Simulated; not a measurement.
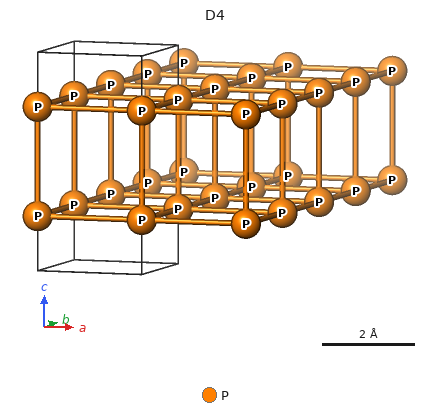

A crystal of P (set up in P2/m), relaxed (cell and atoms) with several dispersion corrections. The picture shows the result with D4. The picture is a ball-and-stick view of the cell of the calculation, repeated 2 × 4 × 1 with one cell outlined, seen slightly off an axis.

Computed with an electronic-structure code: PBE, built-in PAW. Settings: plane-wave cutoff 420 eV; k-point mesh 11 × 11 × 6; occupations fermi-dirac; smearing width 0.05 eV; no spin polarisation; cell and atoms relaxed; force threshold 0.01 eV/Å.

```tsv
dispersion correction	volume (Å³/atom)	a (Å)	c (Å)
D4	14.018	2.415	4.809
D3(BJ)-ATM	14.053	2.417	4.812
none	14.702	2.469	4.825
D3(BJ)	?	?	?
```

Question: Fill in the missing row.

Answer: With D3(BJ) the volume is the smallest of the series, below D4 (14.018). The calculation gives 13.967 Å³/atom (a = 2.411 Å, c = 4.805 Å). In order of volume: D3(BJ) < D4 < D3(BJ)-ATM < none; the spread is 5.3 %.

Whether another phase lies lower wasn't checked.

Time and hardware: 4 timed runs behind this (inputs of 2 atoms) took 9.5 to 31 s of wall time each, on 2 threads of Arm Neoverse V2. For example: PBE+D3(BJ) cell relaxation, 9.5 s; PBE+D4 cell relaxation, 10 s; PBE cell relaxation, 31 s. Each time covers all that its run computed. The hosts were shared, and the program was a development build.
